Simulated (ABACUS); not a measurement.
## Run report: GaN, band-structure run (part 2 of 2)

GaN (P6₃mc, 4 atoms in the cell); Kohn-Sham DFT of a periodic cell, PBE, PseudoDojo NC FR 0.4 PBE standard, no spin polarisation (ABACUS 3.10.1); cutoff 1360.57 eV, 6×6×3 k-mesh, fermi-dirac of 0.05 eV. The structure derives from an entry of the Crystallography Open Database. It belongs to a series of runs on one base structure; here: spin_orbit = off (averaged projectors).

Geometry of the input (Å; fractional positions):
```
3.1800  0.0000  0.0000
-1.5900  2.7540  0.0000
0.0000  0.0000  5.1660
Ga 0.6667  0.3333  0.5000
Ga 0.3333  0.6667  0.0000
N  0.6667  0.3333  0.8750
N  0.3333  0.6667  0.3750
```

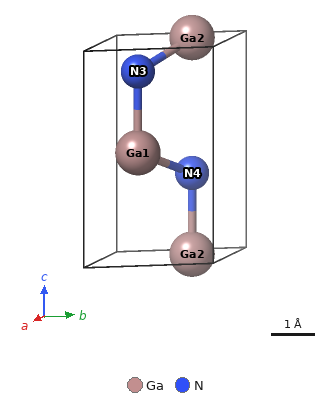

**Figure 1.** The structure (ball-and-stick view of the cell of the calculation, seen slightly off an axis; atoms are numbered from 1 in the order of the input). An atom can appear more than once, as a periodic image.

The program's output, continued
```
 LCAO ALGORITHM --------------- ION=   1  ELEC=   4--------------------------------

 Density error is 0.0019801548263
----------------------------------------------------------
     Energy           Rydberg                 eV
----------------------------------------------------------
 E_KohnSham     -347.4151965471      -4726.8262448310
 E_Harris       -347.3640902723      -4726.1309082892
 E_Fermi        0.8883891708         12.0871547649
----------------------------------------------------------

 LCAO ALGORITHM --------------- ION=   1  ELEC=   5--------------------------------

 Density error is 0.000275611796045
----------------------------------------------------------
     Energy           Rydberg                 eV
----------------------------------------------------------
 E_KohnSham     -347.4152032215      -4726.8263356408
 E_Harris       -347.4054288282      -4726.6933481964
 E_Fermi        0.8883872033         12.0871279947
----------------------------------------------------------

 LCAO ALGORITHM --------------- ION=   1  ELEC=   6--------------------------------

 Density error is 0.00010119490799
----------------------------------------------------------
     Energy           Rydberg                 eV
----------------------------------------------------------
 E_KohnSham     -347.4152032845      -4726.8263364970
 E_Harris       -347.4117229974      -4726.7789847618
 E_Fermi        0.8885109741         12.0888119827
----------------------------------------------------------

 LCAO ALGORITHM --------------- ION=   1  ELEC=   7--------------------------------

 Density error is 1.12908434252e-05
----------------------------------------------------------
     Energy           Rydberg                 eV
----------------------------------------------------------
 E_KohnSham     -347.4152032984      -4726.8263366867
 E_Harris       -347.4153905870      -4726.8288848788
 E_Fermi        0.8885341348         12.0891271004
----------------------------------------------------------

 LCAO ALGORITHM --------------- ION=   1  ELEC=   8--------------------------------

 Density error is 4.93290653587e-07
----------------------------------------------------------
     Energy           Rydberg                 eV
----------------------------------------------------------
 E_KohnSham     -347.4152032986      -4726.8263366897
 E_Harris       -347.4151959530      -4726.8262367470
 E_Fermi        0.8885348454         12.0891367688
----------------------------------------------------------

 LCAO ALGORITHM --------------- ION=   1  ELEC=   9--------------------------------

 Density error is 7.83808537864e-08
----------------------------------------------------------
     Energy           Rydberg                 eV
----------------------------------------------------------
 E_KohnSham     -347.4152032986      -4726.8263366898
 E_KS(sigma->0) -347.4152032986      -4726.8263366898
 E_Harris       -347.4152016335      -4726.8263140351
 E_band         1.8700349566         25.4431308685
 E_one_elec     -104.0647466994      -1415.8735160389
 E_Hartree      86.9299525728        1182.7426818596
 E_xc           -96.2734608057       -1309.8676331377
 E_Ewald        -234.0069483662      -3183.8278693728
 E_entropy(-TS) -0.0000000000        -0.0000000000
 E_descf        0.0000000000         0.0000000000
 E_exx          0.0000000000         0.0000000000
 E_Fermi        0.8885348147         12.0891363513
----------------------------------------------------------

 charge density convergence is achieved
 final etot is -4726.8263367 eV
 EFERMI = 12.089136351 eV

 STATE ENERGY(eV) AND OCCUPATIONS    NSPIN == 1
 1/14 kpoint (Cartesian) = 0.0000 0.0000 0.0000 (1311 pws)
       1       -5.18324      0.0185185
       2       -4.37193      0.0185185
       3       -2.88526      0.0185185
       4       -2.86505      0.0185185
       5       -2.86505      0.0185185
       6       -2.80307      0.0185185
       7       -2.80307      0.0185185
       8       -2.61542      0.0185185
       9       -2.61542      0.0185185
      10       -2.51488      0.0185185
      11       -2.51488      0.0185185
      12       -1.15729      0.0185185
      13        3.66789      0.0185185
      14        9.78135      0.0185185
      15        9.78135      0.0185185
      16        10.8386      0.0185185
      17        10.8498      0.0185185
      18        10.8498      0.0185185
      19        13.2073    3.59018e-12
      20        15.4526    1.12870e-31
      21        20.4620    3.48292e-75
      22        20.7530    1.03424e-77
      23        20.7530    1.03424e-77
      24        21.7863    1.09468e-86
      25        22.7507        0.00000
      26        22.7507        0.00000
      27        26.6747        0.00000
      28        26.6747        0.00000

 2/14 kpoint (Cartesian) = -0.16667 0.096225 0.0000 (1311 pws)
       1       -5.00305       0.111111
       2       -4.32864       0.111111
       3       -2.85209       0.111111
       4       -2.83128       0.111111
       5       -2.78562       0.111111
       6       -2.75257       0.111111
       7       -2.74847       0.111111
       8       -2.63652       0.111111
       9       -2.61413       0.111111
      10       -2.55079       0.111111
      11       -2.50920       0.111111
      12      -0.973250       0.111111
      13        4.05115       0.111111
      14        8.08653       0.111111
      15        9.12321       0.111111
      16        9.25961       0.111111
      17        10.5186       0.111111
      18        10.5981       0.111111
      19        14.6482    6.57020e-24
      20        16.6867    1.29260e-41
      21        19.2129    1.47866e-63
      22        19.8805    2.34798e-69
      23        21.3536    3.76643e-82
      24        21.5052    1.81522e-83
      25        22.5316        0.00000
      26        23.2947        0.00000
      27        24.1176        0.00000
      28        26.1046        0.00000

 3/14 kpoint (Cartesian) = -0.33333 0.19245 0.0000 (1307 pws)
       1       -4.56422       0.111111
       2       -4.26034       0.111111
       3       -2.81440       0.111111
       4       -2.79594       0.111111
       5       -2.71638       0.111111
       6       -2.65400       0.111111
       7       -2.65344       0.111111
       8       -2.61674       0.111111
       9       -2.56975       0.111111
      10       -2.49814       0.111111
      11       -2.15788       0.111111
      12      -0.600597       0.111111
      13        4.81895       0.111111
      14        5.87057       0.111111
      15        6.90682       0.111111
      16        8.40201       0.111111
      17        9.52226       0.111111
      18        10.0843       0.111111
      19        15.9441    3.64638e-35
      20        16.7555    3.26660e-42
      21        17.7146    1.52636e-50
      22        19.5445    1.94597e-66
      23        21.2934    1.25518e-81
      24        21.4833    2.81281e-83
      25        22.8770        0.00000
      26        24.1751        0.00000
      27        24.4917        0.00000
      28        28.0401        0.00000

 4/14 kpoint (Cartesian) = 0.50000 0.86603 0.0000 (1302 pws)
       1       -4.40413      0.0555556
       2       -4.23886      0.0555556
       3       -2.81696      0.0555556
       4       -2.79392      0.0555556
       5       -2.69908      0.0555556
       6       -2.65410      0.0555556
       7       -2.60880      0.0555556
       8       -2.60186      0.0555556
       9       -2.52607      0.0555556
      10       -2.48943      0.0555556
      11       -1.29674      0.0555556
      12      -0.726198      0.0555556
      13        4.32412      0.0555556
      14        5.52503      0.0555556
      15        6.53211      0.0555556
      16        8.03011      0.0555556
      17        8.55502      0.0555556
      18        9.83581      0.0555556
      19        15.9114    3.50558e-35
      20        16.6091    3.05127e-41
      21        17.2447    9.21478e-47
      22        19.6748    7.19263e-68
      23        21.2342    2.04890e-81
      24        21.3466    2.16607e-82
      25        23.5637        0.00000
      26        24.3447        0.00000
      27        25.2399        0.00000
      28        28.8274        0.00000

 5/14 kpoint (Cartesian) = -0.16667 0.28868 0.0000 (1305 pws)
       1       -4.66552       0.111111
       2       -4.27773       0.111111
       3       -2.81961       0.111111
       4       -2.79695       0.111111
       5       -2.72831       0.111111
       6       -2.70366       0.111111
       7       -2.65534       0.111111
       8       -2.59457       0.111111
       9       -2.58308       0.111111
      10       -2.53362       0.111111
      11       -2.35494       0.111111
      12      -0.673370       0.111111
      13        4.70260       0.111111
      14        6.72911       0.111111
      15        7.14378       0.111111
      16        8.39367       0.111111
      17        9.80496       0.111111
      18        9.90305       0.111111
      19        16.0959    1.75075e-36
      20        17.9670    9.80346e-53
      21        18.1443    2.82651e-54
      22        18.5876    3.98946e-58
      23        20.9697    8.13415e-79
      24        21.5331    1.03797e-83
      25        22.1087        0.00000
      26        24.3467        0.00000
      27        24.9923        0.00000
      28        25.3925        0.00000

 6/14 kpoint (Cartesian) = 0.50000 0.67358 0.0000 (1286 pws)
       1       -4.39502       0.222222
       2       -4.25018       0.222222
       3       -2.84011       0.222222
       4       -2.75815       0.222222
       5       -2.66970       0.222222
       6       -2.65493       0.222222
       7       -2.63406       0.222222
       8       -2.61262       0.222222
       9       -2.55175       0.222222
      10       -2.51558       0.222222
      11       -1.47111       0.222222
      12      -0.517407       0.222222
      13        4.77106       0.222222
      14        5.73653       0.222222
      15        6.56588       0.222222
      16        7.14100       0.222222
      17        8.76746       0.222222
      18        9.04475       0.222222
      19        16.6759    3.21123e-41
      20        17.4631    4.67006e-48
      21        17.8090    4.62219e-51
      22        19.4282    3.98769e-65
      23        20.5936    3.00331e-75
      24        21.3671    5.74984e-82
      25        22.9973        0.00000
      26        24.6081        0.00000
      27        24.9229        0.00000
      28        27.6353        0.00000

[... levels at 8 further k points ...]

 correction force for each atom along direction 1 is -0.00105211
 correction force for each atom along direction 2 is 0.000195660
 correction force for each atom along direction 3 is -1.26140e-07
------------------------------------------------------------------------------------------
 TOTAL-FORCE (eV/Angstrom)
------------------------------------------------------------------------------------------
                       Ga1         0.0000000000         0.0000000000        -0.1249262679
                       Ga2         0.0000000000         0.0000000000        -0.1249262679
                        N1         0.0000000000         0.0000000000         0.1249262679
                        N2         0.0000000000         0.0000000000         0.1249262679
------------------------------------------------------------------------------------------

----------------------------------------------------------------
 TOTAL-STRESS (KBAR)
----------------------------------------------------------------
        86.0293630214         0.0000000000         0.0000000000
         0.0000000000        86.0293630214         0.0000000000
         0.0000000000        -0.0000000000       108.7389312938
----------------------------------------------------------------
 TOTAL-PRESSURE: 93.599219 KBAR

 --------------------------------------------
 !FINAL_ETOT_IS -4726.8263366897654123 eV
 --------------------------------------------
```

Standard output
```
ABACUS v3.10.1

               Atomic-orbital Based Ab-initio Computation at UStc

%%%%%%%%%%%%%%%%%%%%%%%%%%%%%%%%%%%%%%%%%%%%%%%%%%%%%%%%%%%%%%%%%%%%%%%%%%%%%%%%%%%%%%%%%%%%%%%%%%%%%%%%%
 Warning: the number of valence electrons in pseudopotential > 3 for Ga: [Ar] 3d10 4s2 4p1
 Pseudopotentials with additional electrons can yield (more) accurate outcomes, but may be less efficient.
 If you're confident that your chosen pseudopotential is appropriate, you can safely ignore this warning.
%%%%%%%%%%%%%%%%%%%%%%%%%%%%%%%%%%%%%%%%%%%%%%%%%%%%%%%%%%%%%%%%%%%%%%%%%%%%%%%%%%%%%%%%%%%%%%%%%%%%%%%%%

 UNIFORM GRID DIM        : 40 * 40 * 64
 UNIFORM GRID DIM(BIG)   : 8 * 8 * 16
 ---------------------------------------------------------
 Self-consistent calculations for electrons
 ---------------------------------------------------------
 SPIN    KPOINTS         PROCESSORS  THREADS     NBASE
 1       14              4           4           62
 ---------------------------------------------------------
 Use Systematically Improvable Atomic bases
 ---------------------------------------------------------
 ELEMENT ORBITALS        NBASE       NATOM       XC
 Ga      2s2p2d-8au      18          2
 N       2s2p1d-6au      13          2
 ---------------------------------------------------------
 Initial plane wave basis and FFT box
 ---------------------------------------------------------
 -------------------------------------------
 SELF-CONSISTENT :
 -------------------------------------------
 START CHARGE      : atomic
 ITER       ETOT/eV          EDIFF/eV         DRHO
 GE1     -4.72077004e+03   0.00000000e+00   1.2132e-01
 GE2     -4.72550271e+03  -4.73266287e+00   7.9793e-02
 GE3     -4.72681440e+03  -1.31169557e+00   1.4595e-02
 GE4     -4.72682624e+03  -1.18422173e-02   1.9802e-03
 GE5     -4.72682634e+03  -9.08097512e-05   2.7561e-04
 GE6     -4.72682634e+03  -8.56152230e-07   1.0119e-04
 GE7     -4.72682634e+03  -1.89702816e-07   1.1291e-05
 GE8     -4.72682634e+03  -3.09203077e-09   4.9329e-07
 GE9     -4.72682634e+03  -1.85614654e-11   7.8381e-08
----------------------------------------------------------------
 TOTAL-STRESS (KBAR)
----------------------------------------------------------------
        86.0293630214         0.0000000000         0.0000000000
         0.0000000000        86.0293630214         0.0000000000
         0.0000000000        -0.0000000000       108.7389312938
----------------------------------------------------------------
 TOTAL-PRESSURE: 93.599219 KBAR
```

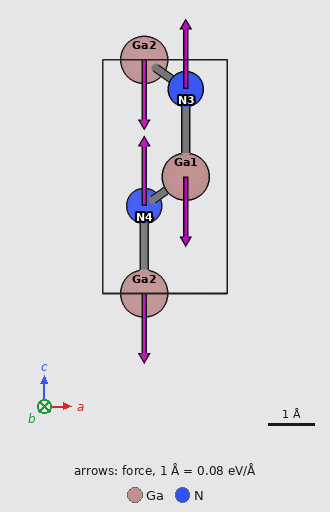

**Figure 2.** Forces on the atoms as pink arrows (ball-and-stick view of the cell of the calculation, along the b axis; atoms are numbered from 1 in the order of the input). The largest act on Ga1, Ga2 (0.12 eV/Å); N3, N4 (0.12 eV/Å). The geometry is not a stationary point of this energy.

Key numbers

| quantity | value |
| --- | --- |
| outcome | converged |
| space group (tolerance 0.01 Å) | P6₃mc (186) |
| electrons treated | 36 |
| free energy | −4726.8263 eV |
| Fermi energy | 12.089 eV |
| gap on the k-point mesh | 2.36 eV |
| pressure | 9.36 GPa |
| largest force (length of the vector) | 0.125 eV/Å |

Notes

Points of doubt noted for this run: home made orbitals. The cell is under a pressure of 9.4 GPa at this level, so it is not at its volume of zero pressure.

Hardware: 4 MPI ranks of Intel Xeon 6975P-C (Granite Rapids). The host was shared with other jobs.
